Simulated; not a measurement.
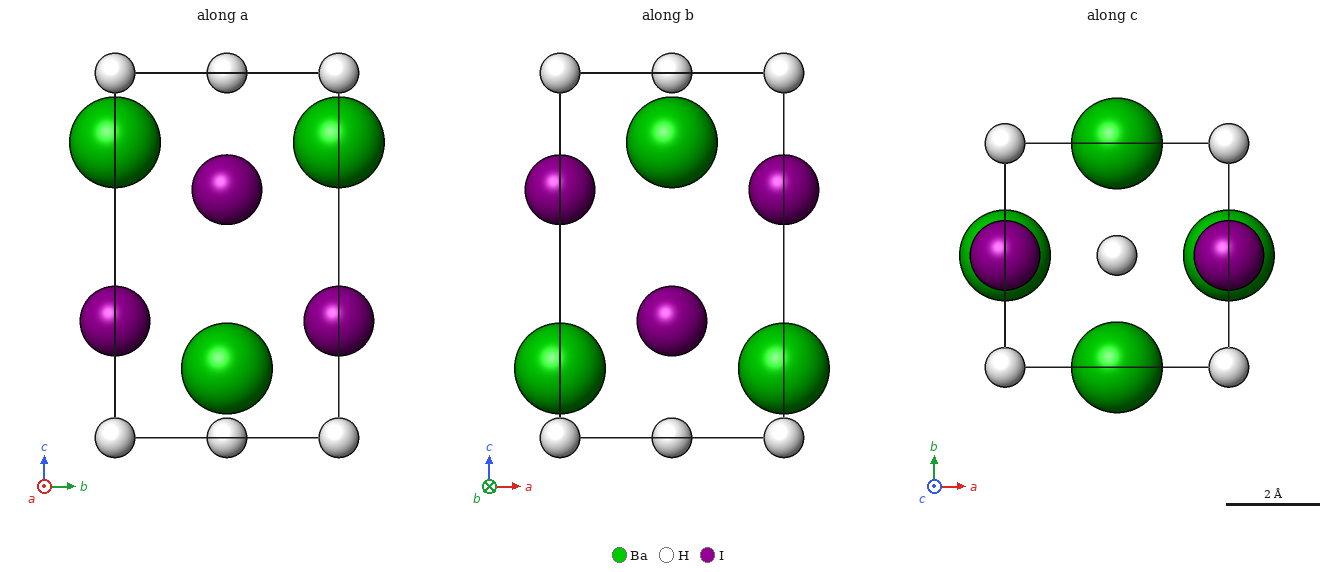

The image is a spheres-only drawing of a crystal, viewed along the a axis, along the b axis and along the c axis. One conventional unit cell is framed, with atoms on its boundary repeated.

Size of the cell: a = 4.84 Å, b = 4.84 Å, c = 7.88 Å, α = 90.00°, β = 90.00°, γ = 90.00°.

The composition is BaHI.

Determine the space group.

P4/nmm (No. 129), with Ba on 2c, H on 2a and I on 2c.

What is the name of this structure type?

PbFCl type.

The structure is a structure as deposited in the Crystallography Open Database, scaled to 100.7 % of the listed volume; no relaxation was done. It was the input of a calculation with the program.

At this level of theory the cell isn't at rest (force components up to 0.6 eV/Å), so its distances can differ from those at equilibrium, the more so the softer the solid.

Timing: the run behind this (6 atoms in its input) took 35 s (wall time) on one thread (processor not recorded). The program was a development build.
